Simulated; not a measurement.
Single-point calculation of LiMo8S16 (charge +1) (part 2 of 2)

LiMo8S16 (defect cell, 25 atoms in the cell, total charge +1); DFT, PBE, dispersion d3bj, plane waves, PAW, spin-polarised; cutoff 420 eV, 3×3×2 k-mesh, Gaussian smearing of 0.01 eV, collinear spins. The structure derives from a Materials Project entry. Some settings of this run were made unusual or wrong on purpose.

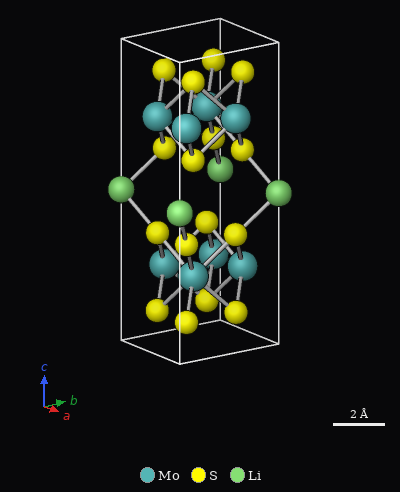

**Figure 1.** The structure (ball-and-stick view of the cell of the calculation, seen slightly off an axis). An atom can appear more than once, as a periodic image.

Output, continued
```
--- Per-component energies (eV) ---
  E_band       = -1180.413317
  E_kinetic    = 5269.068152
  E_local      = -14852.059031  (includes V_loc(G=0)·N_el)
  E_nonlocal   = 1557.510329
  E_hartree    = 5667.058770
  E_xc         = -3035.711421
  E_vxc        = -3250.456590  (∫ρ·V_xc dr)
  E_paw        = -35232.569415  (= ΣΔE_a)
  E_vpaw       = -1238.607292  (= ΣTr[D̂ρ^β])
  E_aug_tail   = 0.000329  (compensation charges beyond the density's cutoff)
  E_ewald      = -13692.785217
  E_disp       = -11.073703  (pairwise vdW)
  E_smearing   = -0.000000  (= −TS)
  E_closure    = 0.000000  (closes the sum)
  E_deformation_potential = 17.974937  (in the stress; not in F)
  Σ components = -54330.561206   (vs F -54330.561206, Δ=0.00e0)
--- Forces (eV/Å), atoms counted from 1 ---
  atom   1  Mo     0.00000000     0.00431401     0.00746295
  atom   2  Mo     0.00373604    -0.00215700     0.00746295
  atom   3  Mo     0.00000000     0.00000000     0.01663654
  atom   4  Mo    -0.00373604    -0.00215700     0.00746295
  atom   5  Mo     0.00373604     0.00215700    -0.00746295
  atom   6  Mo     0.00000000    -0.00000000    -0.01663654
  atom   7  Mo    -0.00373604     0.00215700    -0.00746295
  atom   8  Mo    -0.00000000    -0.00431401    -0.00746295
  atom   9  S      0.00764221     0.00441223     0.01238664
  atom  10  S      0.00000000     0.00000000     0.01946663
  atom  11  S     -0.00764221     0.00441223     0.01238664
  atom  12  S      0.00000000    -0.00882446     0.01238664
  atom  13  S     -0.00000000     0.00452642    -0.00259722
  atom  14  S      0.00392000    -0.00226321    -0.00259722
  atom  15  S     -0.00000000    -0.00000000    -0.00391396
  atom  16  S     -0.00392000    -0.00226321    -0.00259722
  atom  17  S      0.00392000     0.00226321     0.00259722
  atom  18  S      0.00000000     0.00000000     0.00391396
  atom  19  S     -0.00392000     0.00226321     0.00259722
  atom  20  S      0.00000000    -0.00452642     0.00259722
  atom  21  S     -0.00000000     0.00882446    -0.01238664
  atom  22  S      0.00764221    -0.00441223    -0.01238664
  atom  23  S     -0.00000000    -0.00000000    -0.01946663
  atom  24  S     -0.00764221    -0.00441223    -0.01238664
  atom  25  Li    -0.00000000     0.00000000     0.00000000
  max |Σ_I F_I| component: 1.04e-17 eV/Å
--- Band table (eV; the first three rows and the last of 8) ---
  k-point 0 ↑: bands = ["-49.9416", "-49.9416", "-49.8493", "-49.8493", "-49.8209", "-49.8209", "-49.8209", "-49.8209", "-34.3343", "-24.2438", "-24.2438", "-24.2438", "-24.2438", "-24.1899", "-24.1899", "-24.0963", "-24.0962", "-23.9898", "-23.9898", "-23.9418", "-23.9418", "-23.9418", "-23.9418", "-23.9171", "-23.9171", "-23.9170", "-23.9170", "-23.8812", "-23.8812", "-23.7963", "-23.7963", "-23.7962", "-23.7962", "-3.4697", "-3.2396", "-2.2274", "-1.7895", "-1.5117", "-1.5117", "-1.4019", "-1.4019", "-1.3412", "-1.2691", "-1.2468", "-1.2468", "-1.1774", "-1.0840", "-1.0840", "-1.0773", "4.6338", "4.7875", "4.8749", "4.8749", "4.9497", "5.1511", "5.1511", "5.5057", "5.7439", "5.7439", "5.7827", "5.9131", "5.9177", "5.9177", "6.4692", "6.4692", "6.5707", "7.0313", "7.0313", "7.1150", "7.6688", "7.6688", "7.7201", "7.7485", "7.7485", "7.7979", "8.2322", "8.3257", "8.3257", "8.3369", "8.3369", "8.7748", "8.7748", "8.8193", "8.9739", "8.9739", "8.9791", "9.4332", "9.4332", "9.4823", "9.4823", "9.7250", "9.8612", "9.8612", "9.8754", "10.0570", "10.0570", "10.0761", "10.1842", "10.1842", "10.2005", "10.3091", "10.3091", "10.3237", "10.9441", "11.6784", "13.2457", "13.2457", "13.2916", "13.2916", "13.3121", "13.3550", "13.6473", "13.6977", "13.6977", "13.7143", "13.7143", "13.7184", "13.7184", "13.8489", "13.9081", "13.9081", "13.9334", "13.9334", "14.1013", "14.1013", "14.4212", "14.4212", "14.6148", "15.0121", "15.0121", "15.0940", "15.1779", "15.1779", "15.2997"]
  k-point 1 ↑: bands = ["-49.9395", "-49.9395", "-49.8450", "-49.8450", "-49.8274", "-49.8274", "-49.8209", "-49.8209", "-34.3343", "-24.2000", "-24.2000", "-24.1639", "-24.1639", "-24.1183", "-24.1183", "-24.0882", "-24.0881", "-23.9859", "-23.9859", "-23.9777", "-23.9777", "-23.9535", "-23.9535", "-23.9441", "-23.9440", "-23.9388", "-23.9388", "-23.8948", "-23.8948", "-23.8833", "-23.8833", "-23.8167", "-23.8167", "-3.0571", "-2.8388", "-2.0898", "-2.0205", "-1.9117", "-1.6364", "-1.5689", "-1.5369", "-1.4106", "-1.3913", "-1.3234", "-1.2729", "-1.2533", "-1.1900", "-1.0535", "-1.0471", "5.0690", "5.2637", "5.3379", "5.3491", "5.4190", "5.5952", "5.6591", "5.7861", "5.8465", "5.8761", "5.9259", "5.9330", "6.3483", "6.3980", "6.5952", "6.7394", "6.9077", "7.0357", "7.0511", "7.3057", "7.4394", "7.4685", "7.5122", "7.5814", "7.6913", "7.8256", "7.8329", "8.0181", "8.0927", "8.2510", "8.3602", "8.3944", "8.6122", "8.6359", "8.7181", "8.7501", "8.8548", "8.9156", "8.9401", "8.9731", "8.9877", "9.2949", "9.3403", "9.3454", "9.5395", "9.5752", "9.6653", "9.8255", "10.0140", "10.0833", "10.3606", "10.3947", "10.4868", "10.5048", "10.6377", "10.8549", "12.9848", "12.9848", "13.0874", "13.1352", "13.1494", "13.2526", "13.3382", "13.3874", "13.4527", "13.4698", "13.4985", "13.6299", "13.6632", "13.7218", "13.7650", "13.7896", "13.8352", "13.9042", "14.0423", "14.1301", "14.2831", "14.2885", "14.4171", "14.5752", "14.6665", "14.8614", "14.8657", "15.0841", "15.2150"]
  k-point 2 ↑: bands = ["-49.9395", "-49.9395", "-49.8450", "-49.8450", "-49.8274", "-49.8274", "-49.8209", "-49.8209", "-34.3343", "-24.2000", "-24.2000", "-24.1639", "-24.1639", "-24.1183", "-24.1183", "-24.0882", "-24.0881", "-23.9859", "-23.9859", "-23.9777", "-23.9777", "-23.9535", "-23.9535", "-23.9441", "-23.9440", "-23.9388", "-23.9388", "-23.8948", "-23.8948", "-23.8833", "-23.8833", "-23.8167", "-23.8167", "-3.0574", "-2.8383", "-2.0784", "-2.0371", "-1.9103", "-1.6324", "-1.5598", "-1.5363", "-1.4121", "-1.4107", "-1.3229", "-1.2549", "-1.2520", "-1.1995", "-1.0539", "-1.0464", "5.0667", "5.2730", "5.3450", "5.3471", "5.4003", "5.5693", "5.6849", "5.8118", "5.8567", "5.8717", "5.9237", "5.9290", "6.2271", "6.4983", "6.6879", "6.7185", "6.8976", "6.9403", "7.0880", "7.3185", "7.4257", "7.4643", "7.4948", "7.5377", "7.6355", "7.9120", "7.9120", "8.0180", "8.0929", "8.2387", "8.3555", "8.3621", "8.6006", "8.6417", "8.7246", "8.7494", "8.8613", "8.9090", "8.9391", "8.9803", "9.0085", "9.2782", "9.3363", "9.3395", "9.5407", "9.5534", "9.6647", "9.8378", "10.0563", "10.0704", "10.3699", "10.3912", "10.4789", "10.5059", "10.6138", "10.8622", "12.9697", "12.9917", "13.0493", "13.1393", "13.1819", "13.2580", "13.3204", "13.3883", "13.4233", "13.4662", "13.5953", "13.6213", "13.6749", "13.7190", "13.7610", "13.7951", "13.8335", "13.8992", "14.0337", "14.1444", "14.2527", "14.2597", "14.4323", "14.5658", "14.6558", "14.8761", "14.8775", "15.0785", "15.2172"]
  k-point 3 ↓: bands = ["-49.9385", "-49.9385", "-49.8378", "-49.8378", "-49.8364", "-49.8364", "-49.8201", "-49.8201", "-34.3343", "-24.1417", "-24.1417", "-24.1158", "-24.1158", "-24.0841", "-24.0841", "-24.0491", "-24.0491", "-24.0291", "-24.0291", "-24.0269", "-24.0269", "-23.9738", "-23.9738", "-23.9717", "-23.9717", "-23.9393", "-23.9393", "-23.8947", "-23.8947", "-23.8876", "-23.8876", "-23.8565", "-23.8565", "-2.3779", "-2.3534", "-2.3534", "-2.2053", "-2.1323", "-2.1323", "-1.7144", "-1.6586", "-1.6586", "-1.3831", "-1.3526", "-1.3526", "-1.1213", "-1.1213", "-0.9575", "-0.9575", "5.2681", "5.4007", "5.4756", "5.5393", "5.5393", "5.9329", "6.0281", "6.0281", "6.0999", "6.0999", "6.5843", "6.7633", "6.7633", "6.7734", "6.8658", "6.8866", "6.8866", "6.9581", "7.1077", "7.1077", "7.2282", "7.2661", "7.2661", "7.3002", "7.3377", "7.3377", "7.4817", "7.4817", "7.5630", "7.8922", "7.8922", "7.9892", "7.9892", "8.0370", "8.8095", "8.8095", "8.9243", "8.9243", "8.9329", "8.9593", "8.9753", "8.9753", "9.6937", "9.6937", "9.8105", "9.9060", "9.9060", "9.9076", "10.0914", "10.0914", "10.1342", "10.1404", "10.1404", "10.1897", "10.8478", "10.9838", "12.5150", "12.5753", "12.5753", "12.7250", "12.7250", "12.9862", "13.1113", "13.1113", "13.3278", "13.3278", "13.3852", "13.4047", "13.5111", "13.5111", "13.5175", "13.7080", "13.8240", "13.8240", "14.0462", "14.1100", "14.1100", "14.3012", "14.4752", "14.4752", "14.9821", "14.9821", "15.0627", "15.4170", "15.4170"]
```

What the run reported

```json
{"quantity": "outcome", "value": "converged"}
{"quantity": "electrons treated", "value": "210"}
{"quantity": "free energy", "value": "−54330.5612 eV"}
{"quantity": "Fermi energy", "value": "12.097 eV"}
{"quantity": "gap on the k-point mesh", "value": "0.84 eV"}
{"quantity": "net moment of the cell", "value": "0.00 μB"}
{"quantity": "integrated absolute moment", "value": "0.00 μB"}
{"quantity": "largest force (length of the vector)", "value": "0.019 eV/Å"}
{"quantity": "wall time", "value": "24 s (CPU time 79 s)"}
{"quantity": "peak memory", "value": "1.5 GiB"}
```

Notes

A setting was made wrong on purpose: a spin that needn't suit the system (`magnetization`). The run converged; whether the setting changed the result can't be told without a sound run beside it. Warnings of the run: starting moments were lost or changed. The cell is charged and computed with a neutralising background, so its energy and pressure depend on the cell and aren't those of a real crystal.

Hardware used: 4 threads of Intel Xeon at 2.5 GHz (Skylake/Cascade Lake). The host was shared, and the program was a development build.
